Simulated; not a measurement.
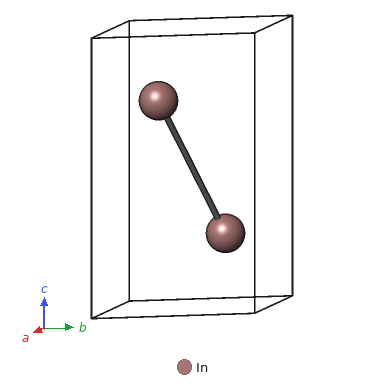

System: In, space group P6_3/mmc (No. 194). The picture shows the conventional cell.

Structure:
```
CELL_PARAMETERS angstrom
3.33548 0.00000 0.00000
-1.66774 2.88861 0.00000
0.00000 0.00000 5.50914
ATOMIC_POSITIONS crystal
In 0.66667 0.33333 0.75000
In 0.33333 0.66667 0.25000
```

How it was computed, with an electronic-structure code: plane-wave DFT, no spin polarisation; energies at scaled volumes of the given cell, shape and fractions fixed, counted from the fit's minimum, third-order Birch-Murnaghan fit. Level: PBEsol.

k mesh 9×9×5; occupations Fermi–Dirac; smearing width 0.05 eV; potentials built-in PAW; wave cutoff 420 eV; density cutoff 1680 eV.

Predict the energy and pressure against volume. The volume takes the values 24.95, 25.48, 26.01, 26.54, 27.07, 27.60, 28.13 Å³/atom.

A third-order Birch–Murnaghan fit gives V0 = 25.63 Å³/atom, B0 = 44.2 GPa and B′ = 6.5. The energy is 2.68 meV/atom at volume 24.95 Å³/atom and 26.67 meV/atom at 28.13 Å³/atom; the lowest computed point is at volume 25.48 Å³/atom (0.14 meV/atom), in a single well. The pressure falls from 1.29 GPa at volume 24.95 Å³/atom to −3.04 GPa at 28.13 Å³/atom, and changes sign near 25.64 Å³/atom.

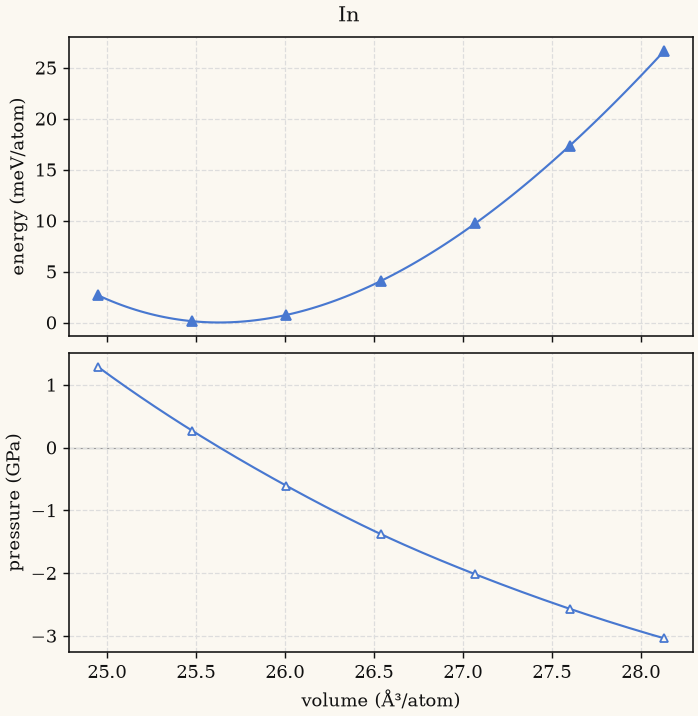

Note: the atomic fractions, and in a volume scan the shape, are frozen while scaling, which makes layered, chain and framework solids too stiff.

Cost: a run of the PBEsol equation of state behind this (2 atoms in its input) took 13 s (wall time) on one thread of Intel Xeon at 2.3 GHz. The host was shared with other jobs. The program was a development build.
